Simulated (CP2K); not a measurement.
CrAgS2

Input file:

```
&GLOBAL
  PROJECT crags2_scf
  RUN_TYPE ENERGY_FORCE
  PRINT_LEVEL LOW
&END GLOBAL
&FORCE_EVAL
  METHOD QS
  STRESS_TENSOR ANALYTICAL
  &DFT
    BASIS_SET_FILE_NAME BASIS_MOLOPT_UCL
    BASIS_SET_FILE_NAME BASIS_MOLOPT_UZH
    POTENTIAL_FILE_NAME GTH_POTENTIALS
    UKS T
    MULTIPLICITY 6
    &MGRID
      CUTOFF 500
      REL_CUTOFF 60
      NGRIDS 4
    &END MGRID
    &QS
      METHOD GPW
      EPS_DEFAULT 1.0E-10
    &END QS
    &KPOINTS
      SCHEME MONKHORST-PACK 9 9 9
      GAMMA_CENTERED T
      SYMMETRY T
      SYMMETRY_BACKEND SPGLIB
    &END KPOINTS
    &SCF
      SCF_GUESS ATOMIC
      EPS_SCF 1.0E-6
      MAX_SCF 150
      ADDED_MOS 20 25
      CHOLESKY OFF
      EPS_EIGVAL 1.0E-7
      &DIAGONALIZATION ON
        ALGORITHM STANDARD
      &END DIAGONALIZATION
      &MIXING ON
        METHOD PULAY_MIXING
        ALPHA 0.4
        BETA 1.5
        NBUFFER 6
      &END MIXING
      &SMEAR ON
        METHOD FERMI_DIRAC
        ELECTRONIC_TEMPERATURE [K] 580.226
      &END SMEAR
    &END SCF
    &XC
      &XC_FUNCTIONAL
        &PBE
          PARAMETRIZATION PBESOL
        &END PBE
      &END XC_FUNCTIONAL
    &END XC
    &PRINT
      &KPOINTS ON
      &END KPOINTS
      &MULLIKEN ON
      &END MULLIKEN
      &MO ON
        ENERGIES T
        OCCUPATION_NUMBERS T
        &EACH
          QS_SCF 0
        &END EACH
        ADD_LAST NUMERIC
      &END MO
      &E_DENSITY_CUBE ON
        STRIDE 2
      &END E_DENSITY_CUBE
      &V_HARTREE_CUBE ON
        STRIDE 2
      &END V_HARTREE_CUBE
      &ELF_CUBE ON
        STRIDE 2
      &END ELF_CUBE
    &END PRINT
  &END DFT
  &SUBSYS
    &CELL
      A 7.1193537572 0.0000000000 0.0000000000
      B 6.2603005919 3.3902558044 0.0000000000
      C 6.2603005919 1.5862906369 2.9962503958
      PERIODIC XYZ
    &END CELL
    &COORD
      Ag  16.5761219702 4.2002051965 2.5288353341
      Cr  0.0000000000 0.0000000000 0.0000000000
      S   5.2222640188 1.3232636987 0.7967029802
      S   14.3116351655 3.6264093918 2.1833676634
    &END COORD
    &KIND Ag
      BASIS_SET TZVP-MOLOPT-SR-GTH-q11
      POTENTIAL GTH-PBE-q11
    &END KIND
    &KIND Cr
      BASIS_SET TZVP-MOLOPT-SR-GTH-q14
      POTENTIAL GTH-PBE-q14
      MAGNETIZATION 4.5
    &END KIND
    &KIND S
      BASIS_SET TZVP-MOLOPT-PBE-GTH-q6
      POTENTIAL GTH-PBE-q6
      POTENTIAL_FILE_NAME POTENTIAL_UZH
    &END KIND
    &PRINT
      &ATOMIC_COORDINATES ON
      &END ATOMIC_COORDINATES
      &CELL ON
      &END CELL
      &SYMMETRY ON
      &END SYMMETRY
    &END PRINT
  &END SUBSYS
  &PRINT
    &FORCES ON
    &END FORCES
    &STRESS_TENSOR ON
    &END STRESS_TENSOR
  &END PRINT
&END FORCE_EVAL
```

Run with:

```sh
OMP_NUM_THREADS=1 mpirun -n 4 cp2k.psmp -i crags2_scf.inp -o crags2_scf.out
```

Below, planes, directions and counts refer to the conventional cell (a = 3.50 Å, b = 3.50 Å, c = 20.48 Å, α = 90.00°, β = 90.00°, γ = 120.00°).

Space group R3m; not relaxed (largest force 0.7 eV/Å); computed pressure about −3 GPa in this cell; spin-polarised.

Theory: CP2K 2026.2, Kohn-Sham DFT of a periodic cell, PBEsol, GTH-PBE with UZH-TZVP basis (short-range sets on d metals).

**What can the converged valence pseudo-density, electron localisation function of the up spins and spin density tell about the bonding?**

Ag–S (2.36 Å): ρ at the midpoint is about 0.54 e/Å³; the ELF peaks at about 0.80 in the valence shell of S, 0.8 Å from its nucleus, and is about 0.15 at the midpoint.
The spin density sits on Cr: +3.3 μB (×3) in one cell of 12 atoms, with smaller moments on other sites: Ag (up to +0.06 μB) and S (up to −0.21 μB): parallel moments, as they must be, since the calculation's own cell holds one magnetic site. The cell of the calculation (4 atoms) carries 3.0 μB of net spin moment.

**Does the calculation give a band gap?**

It is gapped, with a Kohn–Sham gap of 0.75 eV on the k-point mesh (the band edges may lie off the mesh, which would make the gap smaller).

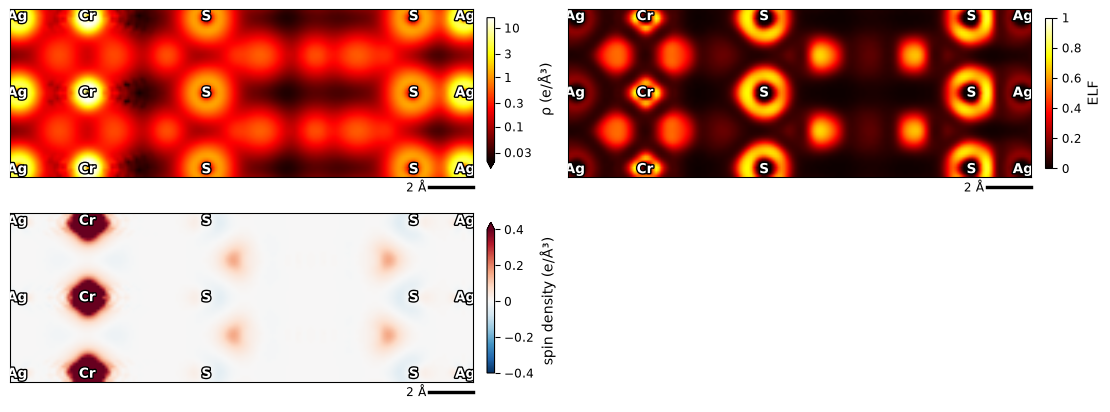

Computed valence pseudo-density, electron localisation function of the up spins and spin density on the (11̄0) plane of the conventional cell, in this order. 

The PBEsol single point behind this (4 atoms in its input) took 3.2 min of wall time on 4 MPI ranks of Arm Neoverse V2. The host was shared with other jobs, which can slow a run.
